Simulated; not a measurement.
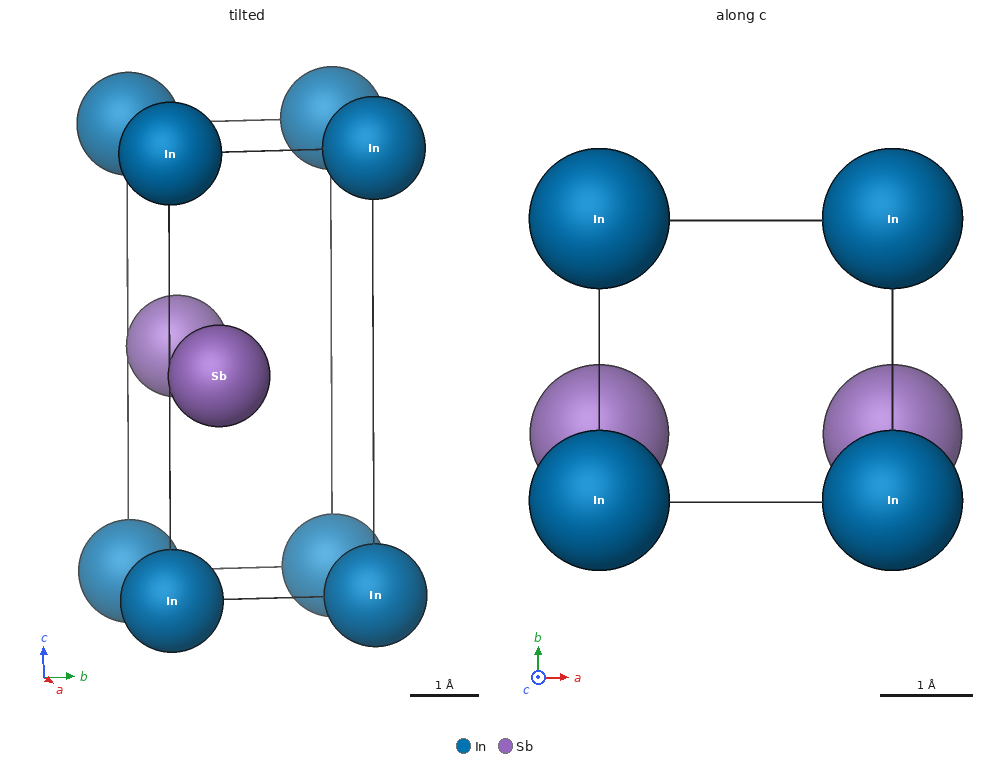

The figure gives a spheres-only picture of the atoms, viewed slightly off an axis and along the c axis. Atoms at the boundary of the conventional unit cell (the box) are drawn once for each face, edge or corner they touch.

InSb, space group P2 (No. 3), a = 3.22 Å, b = 3.09 Å, c = 6.71 Å, α = 90.00°, β = 91.09°, γ = 90.00°.

Calculation details: unnamed code, DFT PBEsol, scalar-relativistic, plane waves, PAW; a plane-wave cutoff of 420 eV, k-points about 0.15 Å⁻¹ apart, Gaussian smearing of 0.1 eV, no spin polarisation.

Question: Classify it as metallic or gapped, with the value.

Answer: No gap: in this calculation bands cross the Fermi level.

Question: How far is the cell from zero pressure?

Answer: The computed pressure is -5.4 GPa (stretched: it would shrink). The stress isn't hydrostatic: its largest component is 6.6 GPa in size.

It goes back to a structure listed in the Materials Project. The cell was then strained or its atoms displaced on purpose. A calculation with the program used it as input.

At this level of theory the cell isn't at rest (stretched, at -5 GPa), so its distances can differ from those at equilibrium, the more so the softer the solid.

Run time: the PBEsol single point behind this (2 atoms in its input) took 59 s of wall time on one thread (processor not recorded). The program was a development build.
